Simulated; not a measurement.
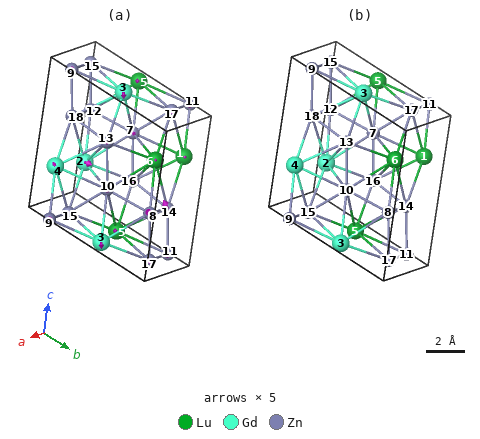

The structure of crystalline GdLuZn$_{4}$ (set up in P1) before (left) and after (right) a relaxation, at one scale. The purple arrows give the displacements (the part carried along by the change of the cell is left out), magnified 5 times.

A ball-and-stick model of the cell of the calculation, reduced to other axes, seen slightly off an axis. Lengths and directions refer to the drawn axes.

Computed with DFT PBE, scalar-relativistic, plane waves, PAW.

Input file:
```yaml
crystal:
  lattice:
    - [0.0, 7.0324312526, 0.0]
    - [0.0, 0.0, -7.5833930464]
    - [-6.6926368647, -3.5162156263, 3.7916965232]
  atoms:
    - { symbol: Lu, position: [0.5851394855, 0.8095407898, 0.6701532483] }
    - { symbol: Gd, position: [0.9242553453, 0.1398099271, 0.3331681286], spin: 7.0 }
    - { symbol: Gd, position: [0.2515610413, 0.473113296, 0.0034213419], spin: 7.0 }
    - { symbol: Gd, position: [0.4153021218, 0.1974370567, 0.3302789502], spin: 7.0 }
    - { symbol: Lu, position: [0.7459977528, 0.5249269114, -0.004324499] }
    - { symbol: Lu, position: [0.0855658076, 0.8640261918, 0.6682929402] }
    - { symbol: Zn, position: [0.3777733981, 0.1704897093, 0.6696902988] }
    - { symbol: Zn, position: [0.7094322204, 0.4982343598, 0.3349764785] }
    - { symbol: Zn, position: [0.0347800965, 0.8312700543, 0.9963956859] }
    - { symbol: Zn, position: [0.6247706413, 0.8344908238, 0.3358683693] }
    - { symbol: Zn, position: [0.9622087648, 0.1690375904, 0.0018039999] }
    - { symbol: Zn, position: [0.2950668115, 0.5002139706, 0.6653361531] }
    - { symbol: Zn, position: [0.7924923993, 0.1684530438, 0.6676323088] }
    - { symbol: Zn, position: [0.1183537072, 0.4904943583, 0.3209185673] }
    - { symbol: Zn, position: [0.4584336553, 0.8328862185, 0.9978591784] }
    - { symbol: Zn, position: [0.2046302453, 0.8334727294, 0.3334287827] }
    - { symbol: Zn, position: [0.5425385693, 0.1678254385, 1.0023876592] }
    - { symbol: Zn, position: [0.8734834619, 0.5009845088, 0.6673379949] }
basis:
  ecutwfc: 420
kpoints:
  mp_grid: { grid: [4, 4, 4] }
hamiltonian:
  xc: pbe
scf:
  occupations: { method: gaussian, width: 0.05 }
  lower_state_search: "off"
output:
  forces: true
  stress: true
  eigenvalues: true
  populations: true
  hubbard: { sites: [{ species: Gd, l: f }] }
  write_density: true
  write_potential: true
  elf: true
  volumetric_format: npy
magnetization:
  spin_polarized: true
relax:
  adjacent_minimum: "off"
  f_tol: 0.03
  max_steps: 45
  cell: { stress_tol: 0.2 }
```

Run as
```bash
dft run input.yaml --threads 8 --pin off --max-ram 14336MiB --backend cpu --events-out ev --progress --plain --runs-dir out
```

Q: Summarise the run.

A: The run was cut off at its time limit before it had confirmed the relaxation, so the last structure need not be the relaxed one. The atom that moves furthest relative to the cell is Zn14 (0.13 Å along [3 −1 2]). By element the largest moves are Zn 0.13 Å, Gd 0.12 Å, Lu 0.05 Å. The drawn cell changes as follows: a 7.032 → 7.045 Å (+0.2 %), b 7.583 → 7.528 Å (−0.7 %), c 8.458 → 8.468 Å (+0.1 %), α 116.6° → 116.5°; the volume changes by −0.3 %. Among the contacts that change: Zn11–Zn17 2.953 → 2.812 Å, Zn8–Zn14 2.927 → 2.788 Å, Zn10–Zn16 2.946 → 2.817 Å, Gd2–Zn14 3.051 → 3.178 Å. Over 2 geometry steps the energy falls by 5.8 meV per atom. Largest force component: 0.61 eV/Å at the start, 0.045 eV/Å at the end. The pressure goes from 0.27 to 0.22 GPa. Cost: 9.6 min on 8 threads of Arm Neoverse V2 (shared host), peak memory 4.7 GiB.
